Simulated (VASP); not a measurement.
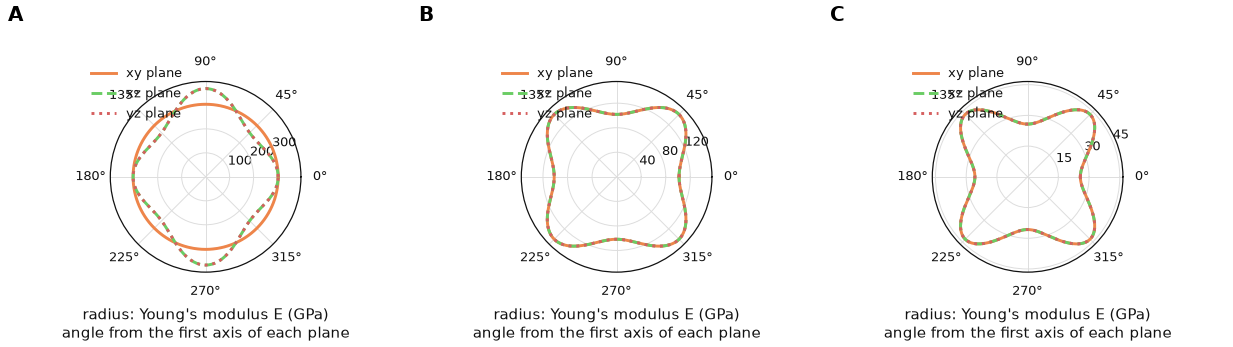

Each panel shows the Young's modulus as a function of direction in the xy, xz and yz planes for one of these solids: CdTe, F-43m (No. 216), 33.1 Å³/atom; GaN, P6_3mc (No. 186), 11.1 Å³/atom; GaP, F-43m (No. 216), 19.6 Å³/atom.

How it was computed, with VASP 6.6.1: plane-wave DFT, no spin polarisation; elastic constants in Voigt order on the axes of the given cell. Level: LDA.

Which panel belongs to which solid?

A is GaN (E along x, y, z: 303, 303, 368 GPa); B is GaP (E along x, y, z: 102, 102, 102 GPa); C is CdTe (E along x, y, z: 25.7, 25.7, 25.7 GPa).

Run times: 3 timed runs behind this (LDA elastic-constant; inputs of 2 to 4 atoms) took 6.6 min to 2.1 h of wall time each, on 1 to 4 MPI ranks of various AMD EPYC and Intel Xeon processors. The hosts were shared with other jobs.
